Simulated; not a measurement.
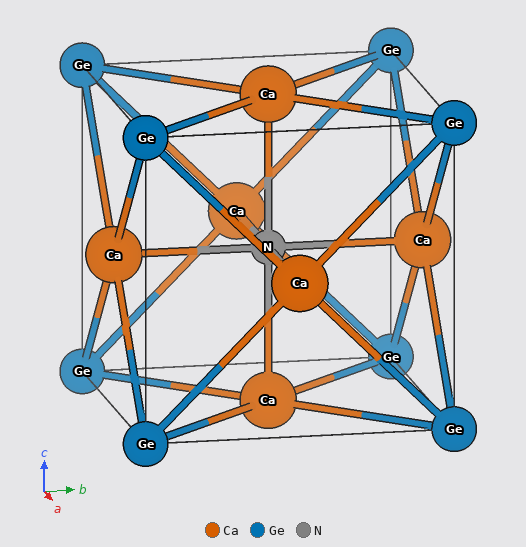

Ball-and-stick representation of a periodic structure, projected slightly off an axis. The parallelepiped is the conventional unit cell.

The cell is given by a = 4.817 Å, b = 4.817 Å, c = 4.817 Å, α = 90.00°, β = 90.00°, γ = 90.00°.

Treated as bonds: Ca–Ge up to 3.85 Å, Ca–N up to 3.03 Å (cut-off distances).

### Formula?

Ca$_{3}$GeN. The cell holds 3 Ca, 1 Ge, 1 N, counting shared atoms by their share.

### Space group?

Pm-3m (No. 221), with Ca on 3c, Ge on 1a and N on 1b.

### Structure type?

Cubic antiperovskite.

### In how many dimensions do the bonds extend?

The bonds build a three-dimensional framework.

The structure was taken from a structure as deposited in the Crystallography Open Database. Earlier steps of the study may have refined or changed the cell and positions. It went into a calculation with the program.

Timing: the PBE single point with spin-orbit coupling behind this (5 atoms in its input) needed 2.2 min of wall time on one thread (processor not recorded). The program was a development build.
